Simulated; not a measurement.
Run report: ZrN, geometry relaxation

ZrN (2 atoms in the cell), computed with DFT, PBE, plane waves, PAW, no spin polarisation.

The structure derives from a Materials Project entry.

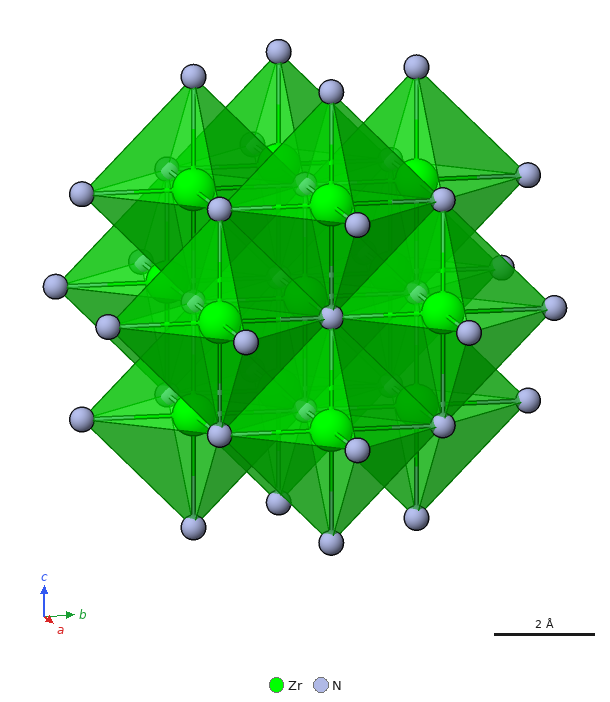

Figure 1. The input geometry (polyhedral view of the cell 4 times as large as that of the calculation, set on its symmetry axes, seen slightly off an axis; polyhedra are completed across the faces of the cell).

## Input file
```yaml
crystal:
  lattice:
    - [0.0, 2.2942655869, 2.2942655869]
    - [2.2942655869, 0.0, 2.2942655869]
    - [2.2942655869, 2.2942655869, 0.0]
  atoms:
    - { symbol: Zr, position: [0.5, 0.5, 0.5] }
    - { symbol: "N", position: [0.0, 0.0, 0.0] }
basis:
  ecutwfc: 420
kpoints:
  mp_grid: { grid: [24, 24, 24] }
hamiltonian:
  xc: pbe
scf:
  occupations: { method: gaussian, width: 0.1 }
output:
  forces: true
  eigenvalues: true
  stress: true
relax:
  adjacent_minimum: "off"
  f_tol: 0.005
  max_steps: 80
  cell: { stress_tol: 0.05 }
```

Hardware: 1 thread of AMD EPYC (Zen 3), 32 GiB of memory available, shared host.

Launched with:
```bash
dft run input.yaml --threads 1 --pin off --max-ram 2560MiB --backend cpu --events-out ev --progress --plain --runs-dir out
```

## Log
```
Engine: dft, x86_64-unknown-linux-gnu
Pseudopotentials: kind: paw
Pseudopotential: Zr, paw, valence charge 12, recommended cutoff 420 eV (normal), Zr.paw
Pseudopotential: N, paw, valence charge 5, recommended cutoff 420 eV (normal), N.paw
Functional definition: PBE
  parameter kappa = 0.804
  parameter beta = 0.06672455060314922
  exchange = pbe_x(kappa = kappa, mu = beta*pi^2/3)
  correlation = pbe_c(beta = beta)
Crystal: 2 atoms, lattice volume = 24.152 Å³
Basis set: ecut = 420 eV, 459 PW (Γ), exchange–correlation on 48×48×48 points (8 copies of the dense FFT grid, shifted against one another)
Bands: 13, of which v1, the nominal top of the filled ones, is band 9 counted from 1 (8 counted from 0)
Symmetry: 48 space group operations
Space group: Fm-3m (ITA 225), of the structure as read, at distance tolerance 2.9e-5 Å
k-points: 413 of 13824
Non-local potential: Zr, projectors of the file, l = 0: 3, l = 1: 2, l = 2: 2, l = 3: 2
Non-local potential: N, projectors of the file, l = 0: 2, l = 1: 2, l = 2: 1
PAW form: soft (Blöchl's): semilocal exchange-correlation on the pseudo side does not see the compensation charge
PAW one-centre angular grid: Zr, 590 points (default); XC on 64 Gauss nodes
PAW one-centre angular grid: N, 110 points (default); XC on 64 Gauss nodes
Initial density: superposition of atomic densities (neutral atoms: chi_scale 0, normalization atom), corrected by the library's trained network
Initial wavefunctions: pseudopotential atomic-orbital guess
Functional: x = pbe(κ = 0.804, μ = 0.2195149727645171), c = pbe(β = 0.06672455060314922)
SCF iter   1: F=—  HF=-4571.311773 eV  |F-HF|=—  |Δ(HF+E_count)|=         —  Δρ=1.27e-3  dr2=4.42e-4  ethr=1.77e-3  ⟨swp⟩=5.0  Hψ=26069  notcnv=0
preconditioner: auto → none  [metal: Δε(μ)=0.017 eV  Ē_g=18.837 eV  σ=0.100 eV  W_gap=0.10  n_scr=8 (ndim 8)  ℏωp=29.3 eV  f_vac=0.000  D(μ)=0.67/eV (n_scr^D=0)  sad-step TF]
SCF iter   2: F=—  HF=-4571.311532 eV  |F-HF|=—  |Δ(HF+E_count)|=   2.41e-4  Δρ=7.98e-4  dr2=1.90e-4  ethr=2.60e-6  ⟨swp⟩=2.4  Hψ=11541  notcnv=0
SCF iter   3: F=—  HF=-4571.311528 eV  |F-HF|=—  |Δ(HF+E_count)|=   3.93e-6  Δρ=2.44e-4  dr2=1.24e-5  ethr=1.12e-6  ⟨swp⟩=2.1  Hψ=6573  notcnv=0
SCF iter   4: F=—  HF=-4571.311520 eV  |F-HF|=—  |Δ(HF+E_count)|=   8.18e-6  Δρ=5.54e-5  dr2=5.38e-7  ethr=7.30e-8  ⟨swp⟩=2.1  Hψ=8650  notcnv=0
iter 5 did not close the SCF: its close was put off for the readings that it lacked (scf_convergence_deferred on its scf_iter line)
SCF iter   5: F=-4571.311520 eV  HF=-4571.311520 eV  |F-HF|=7.40e-9  |Δ(HF+E_count)|=   5.58e-8  Δρ=9.58e-6  dr2=1.32e-8  ethr=3.17e-9  ⟨swp⟩=2.0  Hψ=8750  notcnv=0
SCF iter   6: F=-4571.311520 eV  HF=-4571.311520 eV  |F-HF|=7.18e-10  |Δ(HF+E_count)|=   1.49e-8  Δρ=2.73e-6  dr2=1.11e-9  ethr=7.79e-11  ⟨swp⟩=3.0  Hψ=18080  notcnv=0
SCF 1 converged in 6 iterations: F = -4571.311520 eV  dr2 = 1.11e-9
  greatest PAW one-centre occupation: 0.996 electrons in one spin orbital (limit 2), on the Zr atom at site 0 (counted from 0), in its partial waves of l = 0
relax step   1: F+E_penalty+E_count = -4571.31152008 eV  Δ(F+E_penalty+E_count) = +0.000e0 eV  max|allowed force component| = 8.464e-30 eV/Å  Δτ_max = 0.0000 Å  P = +1.009 GPa  Ω = 24.152 Å³  (6 SCF iters, dr2 threshold 1.00e-7 eV, accepted)
Crystal: 2 atoms, lattice volume = 24.309 Å³
Basis set: ecut = 420 eV, 531 PW (Γ), exchange–correlation on 48×48×48 points (8 copies of the dense FFT grid, shifted against one another)
Initial density: handed on by an earlier stage of this run
Initial wavefunctions: those handed on with the density
iter 1 solved again at ethr=1.64e-6 eV; its pass at ethr=3.10e-3 eV (dr2=2.78e-4 eV) is discarded
SCF iter   1: F=—  HF=-4571.311401 eV  |F-HF|=—  |Δ(HF+E_count)|=         —  Δρ=9.73e-4  dr2=2.56e-4  ethr=1.64e-6  ⟨swp⟩=1.2  Hψ=29137  notcnv=0
preconditioner: auto → none  [metal: Δε(μ)=0.018 eV  Ē_g=18.791 eV  σ=0.100 eV  W_gap=0.10  n_scr=8 (ndim 8)  ℏωp=29.2 eV  f_vac=0.000  D(μ)=0.67/eV (n_scr^D=0)]
SCF iter   2: F=—  HF=-4571.311348 eV  |F-HF|=—  |Δ(HF+E_count)|=   5.32e-5  Δρ=2.55e-4  dr2=2.17e-5  ethr=1.50e-6  ⟨swp⟩=2.0  Hψ=6194  notcnv=0
SCF iter   3: F=—  HF=-4571.311341 eV  |F-HF|=—  |Δ(HF+E_count)|=   6.73e-6  Δρ=4.42e-5  dr2=4.17e-7  ethr=1.28e-7  ⟨swp⟩=2.0  Hψ=6266  notcnv=0
iter 4 did not close the SCF: its close was put off for the readings that it lacked (scf_convergence_deferred on its scf_iter line)
SCF iter   4: F=-4571.311341 eV  HF=-4571.311341 eV  |F-HF|=1.42e-9  |Δ(HF+E_count)|=   1.14e-8  Δρ=6.62e-6  dr2=5.58e-9  ethr=2.45e-9  ⟨swp⟩=2.2  Hψ=7518  notcnv=0
iter 5 did not close the SCF: its close was put off for the readings that it lacked (scf_convergence_deferred on its scf_iter line)
SCF iter   5: F=-4571.311341 eV  HF=-4571.311341 eV  |F-HF|=3.37e-11  |Δ(HF+E_count)|=   2.19e-9  Δρ=5.50e-7  dr2=2.57e-11  ethr=3.28e-11  ⟨swp⟩=2.3  Hψ=8692  notcnv=0
SCF iter   6: F=-4571.311341 eV  HF=-4571.311341 eV  |F-HF|=0.00e0  |Δ(HF+E_count)|=  3.55e-11  Δρ=4.39e-8  dr2=1.28e-13  ethr=1.00e-12  ⟨swp⟩=1.3  Hψ=12536  notcnv=0
SCF 2 converged in 6 iterations: F = -4571.311341 eV  dr2 = 1.28e-13
  greatest PAW one-centre occupation: 0.995 electrons in one spin orbital (limit 2), on the Zr atom at site 0 (counted from 0), in its partial waves of l = 0
relax step   2: F+E_penalty+E_count = -4571.31134120 eV  Δ(F+E_penalty+E_count) = +1.789e-4 eV  max|allowed force component| = 1.167e-29 eV/Å  Δτ_max = 0.0000 Å  P = -0.635 GPa  Ω = 24.309 Å³  energy of the carried Pulay correction = -3.574e-4 eV  (6 SCF iters, dr2 threshold 2.00e-7 eV, accepted)
Crystal: 2 atoms, lattice volume = 24.249 Å³
iter 1 solved again at ethr=2.41e-7 eV; its pass at ethr=3.10e-3 eV (dr2=4.10e-5 eV) is discarded
SCF iter   1: F=—  HF=-4571.311613 eV  |F-HF|=—  |Δ(HF+E_count)|=         —  Δρ=3.75e-4  dr2=3.78e-5  ethr=2.41e-7  ⟨swp⟩=1.2  Hψ=29119  notcnv=0
preconditioner: auto → none  [metal: Δε(μ)=0.017 eV  Ē_g=18.810 eV  σ=0.100 eV  W_gap=0.10  n_scr=8 (ndim 8)  ℏωp=29.2 eV  f_vac=0.000  D(μ)=0.67/eV (n_scr^D=0)]
SCF iter   2: F=—  HF=-4571.311602 eV  |F-HF|=—  |Δ(HF+E_count)|=   1.06e-5  Δρ=9.77e-5  dr2=3.18e-6  ethr=2.22e-7  ⟨swp⟩=2.1  Hψ=6202  notcnv=0
iter 3 did not close the SCF: its close was put off for the readings that it lacked (scf_convergence_deferred on its scf_iter line)
SCF iter   3: F=-4571.311601 eV  HF=-4571.311601 eV  |F-HF|=2.43e-8  |Δ(HF+E_count)|=   6.72e-7  Δρ=1.71e-5  dr2=6.19e-8  ethr=1.87e-8  ⟨swp⟩=2.0  Hψ=6263  notcnv=0
iter 4 did not close the SCF: its close was put off for the readings that it lacked (scf_convergence_deferred on its scf_iter line)
SCF iter   4: F=-4571.311601 eV  HF=-4571.311601 eV  |F-HF|=2.24e-10  |Δ(HF+E_count)|=   1.72e-9  Δρ=2.52e-6  dr2=7.89e-10  ethr=3.64e-10  ⟨swp⟩=2.2  Hψ=7711  notcnv=0
iter 5 did not close the SCF: its close was put off for the readings that it lacked (scf_convergence_deferred on its scf_iter line)
SCF iter   5: F=-4571.311601 eV  HF=-4571.311601 eV  |F-HF|=1.82e-12  |Δ(HF+E_count)|=  2.84e-10  Δρ=2.08e-7  dr2=3.65e-12  ethr=4.64e-12  ⟨swp⟩=2.3  Hψ=8685  notcnv=0
SCF iter   6: F=-4571.311601 eV  HF=-4571.311601 eV  |F-HF|=9.09e-13  |Δ(HF+E_count)|=  3.64e-12  Δρ=1.55e-8  dr2=2.00e-14  ethr=1.00e-12  ⟨swp⟩=1.0  Hψ=12392  notcnv=0
SCF 3 converged in 6 iterations: F = -4571.311601 eV  dr2 = 2.00e-14
relax step   3: F+E_penalty+E_count = -4571.31160142 eV  Δ(F+E_penalty+E_count) = -2.602e-4 eV  max|allowed force component| = 6.508e-30 eV/Å  Δτ_max = 0.0000 Å  P = -0.004 GPa  Ω = 24.249 Å³  energy of the carried Pulay correction = -2.190e-4 eV  (6 SCF iters, dr2 threshold 2.00e-7 eV, accepted)
Initial wavefunctions: pseudopotential atomic-orbital guess (no wavefunctions were taken with the density)
iter 1 solved again at ethr=3.04e-8 eV; its pass at ethr=3.10e-3 eV (dr2=5.17e-6 eV) is discarded
SCF iter   1: F=—  HF=-4571.311829 eV  |F-HF|=—  |Δ(HF+E_count)|=         —  Δρ=1.94e-5  dr2=1.50e-8  ethr=3.04e-8  ⟨swp⟩=3.2  Hψ=42668  notcnv=0
preconditioner: auto → none  [metal: Δε(μ)=0.018 eV  Ē_g=18.809 eV  σ=0.100 eV  W_gap=0.10  n_scr=8 (ndim 8)  ℏωp=29.2 eV  f_vac=0.000  D(μ)=0.67/eV (n_scr^D=0)]
SCF iter   2: F=—  HF=-4571.311827 eV  |F-HF|=—  |Δ(HF+E_count)|=   2.48e-6  Δρ=9.05e-6  dr2=2.26e-9  ethr=8.82e-11  ⟨swp⟩=2.0  Hψ=8236  notcnv=0
SCF iter   3: F=—  HF=-4571.311827 eV  |F-HF|=—  |Δ(HF+E_count)|=   8.55e-9  Δρ=1.42e-6  dr2=6.95e-11  ethr=1.33e-11  ⟨swp⟩=2.0  Hψ=7312  notcnv=0
iter 4 did not close the SCF: its close was put off for the readings that it lacked (scf_convergence_deferred on its scf_iter line)
SCF iter   4: F=-4571.311827 eV  HF=-4571.311827 eV  |F-HF|=1.82e-12  |Δ(HF+E_count)|=  2.33e-10  Δρ=1.49e-7  dr2=1.45e-12  ethr=1.00e-12  ⟨swp⟩=2.3  Hψ=7822  notcnv=0
iter 5 did not close the SCF: its close was put off for the readings that it lacked (scf_convergence_deferred on its scf_iter line)
SCF iter   5: F=-4571.311827 eV  HF=-4571.311827 eV  |F-HF|=0.00e0  |Δ(HF+E_count)|=  2.73e-12  Δρ=2.96e-8  dr2=9.69e-14  ethr=1.00e-12  ⟨swp⟩=1.0  Hψ=5369  notcnv=0
iter 6 did not close the SCF: its close was put off for the readings that it lacked (scf_convergence_deferred on its scf_iter line)
SCF iter   6: F=-4571.311827 eV  HF=-4571.311827 eV  |F-HF|=9.09e-13  |Δ(HF+E_count)|=  9.09e-13  Δρ=2.99e-9  dr2=6.31e-16  ethr=1.00e-12  ⟨swp⟩=1.0  Hψ=5369  notcnv=0
iter 7 did not close the SCF: its close was put off for the readings that it lacked (scf_convergence_deferred on its scf_iter line)
SCF iter   7: F=-4571.311827 eV  HF=-4571.311827 eV  |F-HF|=9.09e-13  |Δ(HF+E_count)|=    0.00e0  Δρ=7.67e-10  dr2=6.19e-17  ethr=1.00e-12  ⟨swp⟩=1.0  Hψ=5369  notcnv=0
SCF iter   8: F=-4571.311827 eV  HF=-4571.311827 eV  |F-HF|=9.09e-13  |Δ(HF+E_count)|=  9.09e-13  Δρ=2.26e-10  dr2=3.44e-18  ethr=1.00e-12  ⟨swp⟩=1.9  Hψ=12811  notcnv=0
SCF 4 converged in 8 iterations: F = -4571.311827 eV  dr2 = 3.44e-18
relax step   4: F+E_penalty+E_count = -4571.31182679 eV  Δ(F+E_penalty+E_count) = -2.254e-4 eV  max|allowed force component| = 9.828e-30 eV/Å  Δτ_max = 0.0000 Å  P = +0.010 GPa  Ω = 24.249 Å³  stress off target by 9.85e-3 GPa  SCF on the basis re-selected at this cell (its energy is not comparable with the rows above)  (8 SCF iters)
```

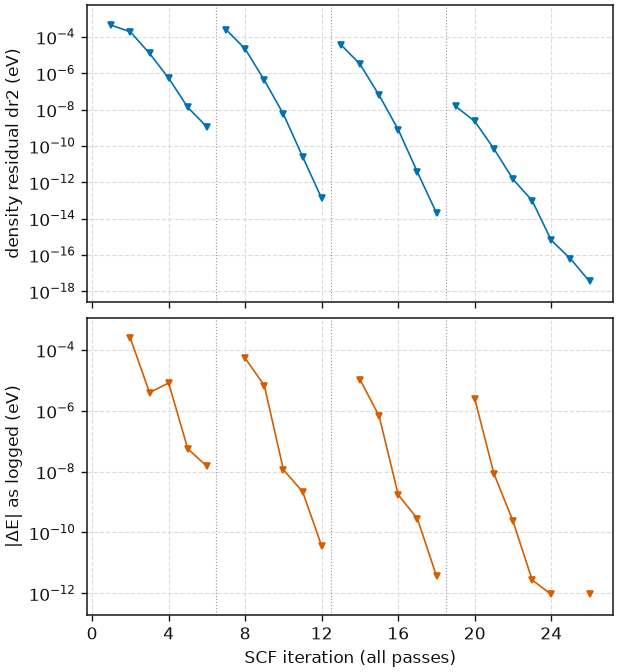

Figure 2. Convergence of the self-consistent field: density residual dr2 and size of the energy change against the SCF iteration. The dotted lines part the SCF passes of the relaxation: geometry steps, rejected trials and re-solves on a re-selected basis. The passes take 6, 6, 6 and 8 iterations.

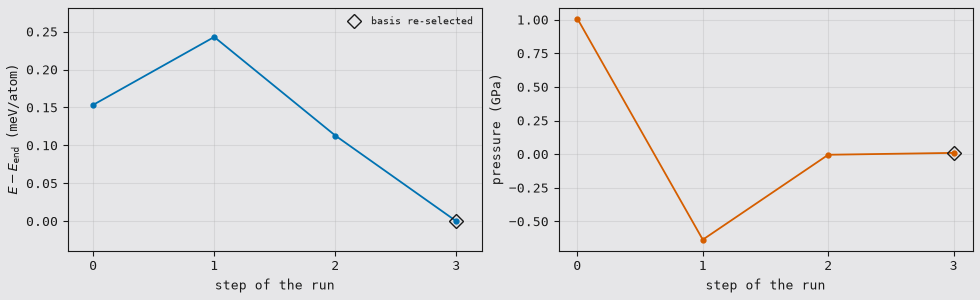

Figure 3. Progress of the relaxation, step by step (the first geometry is step 0 here and step 1 in the log). After 2 geometry steps the energy has fallen by next to nothing (0.0 meV per atom). All forces vanish by symmetry, so only the cell relaxes. The pressure goes from 1.01 to 0.01 GPa. No atom moves by more than 0.005 Å relative to the cell. The volume changes by +0.4 %, with a = b = c 4.589 → 4.595 Å (+0.1 %). The space group stays Fm-3m (No. 225). A last SCF at the same geometry on a re-selected plane-wave basis shifts the energy by −0.1 meV per atom.

```
basis re-selected at this cell: Δ(F+E_penalty+E_count) = -2.254e-4 eV, ΔP = +0.014 GPa vs the last step (what re-selecting the basis moved, of the pressure what is left beyond the Pulay correction that the steps carried, after the strain that the cell walked since its last selection, with what the two solves' SCF thresholds leave and, on support functions, any second-order correction that the steps lacked; it is no measure of the basis error at this ecutwfc). This SCF's stress stands 9.85e-3 GPa from its target on what of the cell is left free (relax.cell.stress_tol is 5.00e-2 GPa) and its largest allowed force component is 9.83e-30 eV/Å (relax.f_tol is 5.00e-3 eV/Å): within both
SCF converged after 8 iterations
Free energy (F): -4571.311827 eV
Harris-Foulkes:  -4571.311827 eV  (|F-HF|=9.09e-13)
Internal energy: -4571.308476 eV  (E = F + TS)
E sigma→0 (E₀):  -4571.310151 eV
Entropy (-TS):   -0.003351 eV (-1.675 meV/atom)
Fermi energy:    17.571042 eV
--- Per-component energies (eV) ---
  E_band       = -27.948372
  E_kinetic    = 467.155265
  E_local      = -626.494099  (includes V_loc(G=0)·N_el)
  E_nonlocal   = 123.143520
  E_hartree    = 188.562651
  E_xc         = -224.169077
  E_vxc        = -270.613855  (∫ρ·V_xc dr)
  E_paw        = -3080.402487  (= ΣΔE_a)
  E_vpaw       = -98.264623  (= ΣTr[D̂ρ^β])
  E_aug_tail   = 0.000118  (compensation charges beyond the density's cutoff)
  E_ewald      = -1419.104367
  E_smearing   = -0.003351  (= −TS)
  E_closure    = 0.000000  (closes the sum)
  Σ components = -4571.311827   (vs F -4571.311827, Δ=0.00e0)
--- Forces (eV/Å), atoms counted from 1 ---
  atom   1  Zr     0.00000000    -0.00000000     0.00000000
  atom   2  N     -0.00000000    -0.00000000     0.00000000
  max |Σ_I F_I| component: 1.82e-29 eV/Å
--- Stress (GPa, compression-positive) ---
        0.009851       0.000000      -0.000000
        0.000000       0.009851       0.000000
       -0.000000      -0.000000       0.009851
  P = ⅓ Tr σ = 0.0099 GPa (0.099 kbar)
--- Band table (eV; the first three rows and the last of 413) ---
  k-point 0: bands = ["-32.0402", "-9.6688", "-9.6688", "-9.6688", "1.3089", "14.9154", "14.9154", "14.9154", "17.1667", "17.1667", "17.1667", "19.1326", "19.1326"]
  k-point 1: bands = ["-32.0379", "-9.6905", "-9.6704", "-9.6704", "1.3441", "14.7523", "14.8051", "14.8051", "17.2222", "17.2222", "17.2265", "19.2660", "19.2660"]
  k-point 2: bands = ["-32.0312", "-9.7536", "-9.6751", "-9.6751", "1.4477", "14.3366", "14.5230", "14.5230", "17.3621", "17.3733", "17.3733", "19.6348", "19.6348"]
  k-point 412: bands = ["-31.8579", "-10.3010", "-10.3010", "-10.0790", "2.4338", "12.1546", "12.8263", "12.8263", "18.5759", "18.5759", "22.0585", "22.1232", "23.4279"]
--- Relaxed structure (3 steps of the walk, 3 accepted, 1 SCFs on fresh bases) ---
  F+E_penalty+E_count = -4571.31182679 eV   max|allowed force component| = 9.828e-30 eV/Å   (the final SCF, on the basis selected at the relaxed cell)
  cell:  # Å, volume = 24.2485 Å³
    - [3.0572232197373535e-34, 2.2973042041132694, 2.2973042041132694]
    - [2.2973042041132694, 3.407530046998925e-34, 2.2973042041132694]
    - [2.2973042041132694, 2.2973042041132694, -6.7832140187922535e-34]
  atoms:
    - { symbol: Zr, position: [0.5, 0.5, 0.5] }
    - { symbol: N, position: [-1.8581659435238046e-36, 2.7872489152858058e-36, 3.1151605523735284e-36] }
```

## Trajectory as extended XYZ (Å, eV, eV/Å), 4 frames, from step=1 to step=4
```
2
Lattice="0.0000 2.2943 2.2943 2.2943 0.0000 2.2943 2.2943 2.2943 0.0000" Properties=species:S:1:pos:R:3:forces:R:3 step=1 energy=-4571.31152 pressure_GPa=1.01
Zr    2.2943    2.2943    2.2943    0.0000   0.0000   0.0000
N     0.0000    0.0000    0.0000    0.0000   0.0000   0.0000
2
Lattice="0.0000 2.2992 2.2992 2.2992 0.0000 2.2992 2.2992 2.2992 0.0000" Properties=species:S:1:pos:R:3:forces:R:3 step=2 energy=-4571.31134 pressure_GPa=-0.64
Zr    2.2992    2.2992    2.2992    0.0000   0.0000   0.0000
N     0.0000    0.0000    0.0000    0.0000   0.0000   0.0000
2
Lattice="0.0000 2.2973 2.2973 2.2973 0.0000 2.2973 2.2973 2.2973 0.0000" Properties=species:S:1:pos:R:3:forces:R:3 step=3 energy=-4571.31160 pressure_GPa=-0.00
Zr    2.2973    2.2973    2.2973    0.0000   0.0000   0.0000
N     0.0000    0.0000    0.0000    0.0000   0.0000   0.0000
2
Lattice="0.0000 2.2973 2.2973 2.2973 0.0000 2.2973 2.2973 2.2973 0.0000" Properties=species:S:1:pos:R:3:forces:R:3 step=4 energy=-4571.31183 pressure_GPa=0.01
Zr    2.2973    2.2973    2.2973    0.0000   0.0000   0.0000
N     0.0000    0.0000    0.0000    0.0000   0.0000   0.0000
```

## Summary

- outcome: converged
- space group (tolerance 0.01 Å): Fm-3m (225)
- electrons treated: 17
- free energy: −4571.3118 eV
- Fermi energy: 17.571 eV
- gap on the k-point mesh: none (metallic)
- pressure: 0.01 GPa
- final volume: 24.25 Å³
- largest force (length of the vector) at the end: under 0.001 eV/Å
- final cell: a = 3.249 Å, b = 3.249 Å, c = 3.249 Å, α = 60.00°, β = 60.00°, γ = 60.00°
- wall time: 30 s
- peak memory: 0.49 GiB

## Remarks

Settings noted for this run: kpoints.mp_grid.grid set to [24, 24, 24] (from [16, 16, 16]). The cell holds an odd number of electrons but the run has no spin polarisation.
